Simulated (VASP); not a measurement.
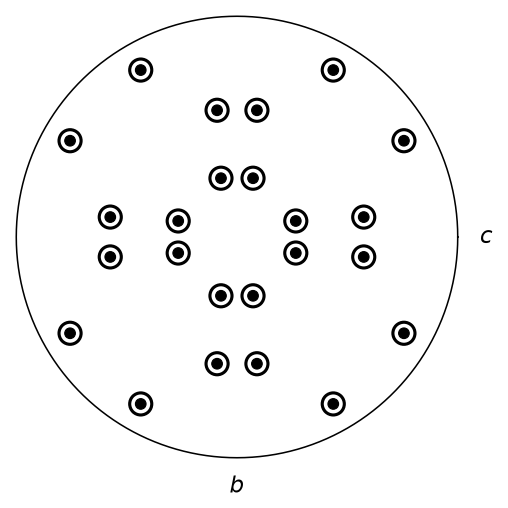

Stereographic projection: filled dots lie in the upper hemisphere, open rings in the lower. The a axis points at the viewer. The poles are all faces of one general form. Computed from the symmetry operations of a computed or model structure of composition HRh.

Name the crystal class.

Answer. m-3m (Oh), order 48, cubic system: three fourfold axes, four threefold axes, six twofold axes, nine mirror planes, an inversion centre.

Can such a crystal be piezoelectric, pyroelectric or chiral?

Answer. It is centrosymmetric, so neither piezoelectric nor pyroelectric; it is not chiral.

Cost: the RPBE+D3 cell relaxation with spin-orbit coupling behind this (2 atoms in its input) needed 9.8 min (wall time) on one MPI rank of Intel Xeon 6975P-C (Granite Rapids). The host was shared, so the time is rough.
